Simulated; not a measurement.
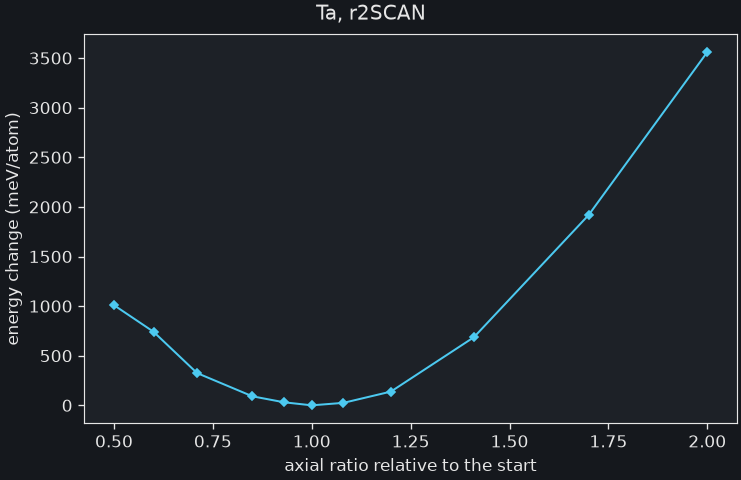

The picture above shows the energy change against relative axial ratio for Ta, space group Fm-3m (No. 225).

Structure:
```yaml
crystal:
  lattice:
    - [0.00000, 2.11000, 2.11000]
    - [2.11000, 0.00000, 2.11000]
    - [2.11000, 2.11000, 0.00000]
  atoms:
    - { symbol: Ta, position: [0.00000, 0.00000, 0.00000] }
```

Calculation: deformation of a crystal at fixed volume, lengths along the axis scaled against those across it, fractional coordinates fixed, by plane-wave density functional theory with PAW datasets, free energies less that of the undisturbed cell, pressure positive in compression; scalar-relativistic. Level: r2SCAN, no spin polarisation.

```csv
setting,value
wave cutoff,500 eV
k mesh,22×22×22
occupations,Gaussian
smearing width,0.15 eV
k shift,"(0, 0, 0) (mesh steps)"
start,as given
path,trigonal
axis direction,"(0.5774, 0.5774, 0.5774) (Cartesian unit vector)"
```

From this curve and the settings, what does the calculation give for the pressure at the same points?

The pressure goes from 13.2 GPa at relative axial ratio 0.50 to 80.0 GPa at 2.00, not monotonically, with a low of −2.0 GPa at 0.85, and changes sign near 0.78 and 1.21.

| axial ratio relative to the start | pressure (GPa) |
| --- | --- |
| 0.50 | 13.2 |
| 0.60 | 8.7 |
| 0.71 | 2.2 |
| 0.85 | −2.0 |
| 0.93 | −1.8 |
| 1.00 | −1.7 |
| 1.08 | −2.0 |
| 1.20 | −0.4 |
| 1.41 | 11.9 |
| 1.70 | 42.4 |
| 2.00 | 80.0 |

Caveats: atoms far too close at some points of the scan; reference crystal is not relaxed.

Run times: 11 of the runs behind this (r2SCAN single point) took 16 to 70 s of wall time each (median 47 s), on one thread of Intel Xeon at 2.5 GHz (Skylake/Cascade Lake). Launch command: `dft run input.yaml --threads 1 --pin off --max-ram 2560MiB --backend cpu --events-out ev --progress --plain --runs-dir out`. The hosts were shared with other jobs. The program was a development build.
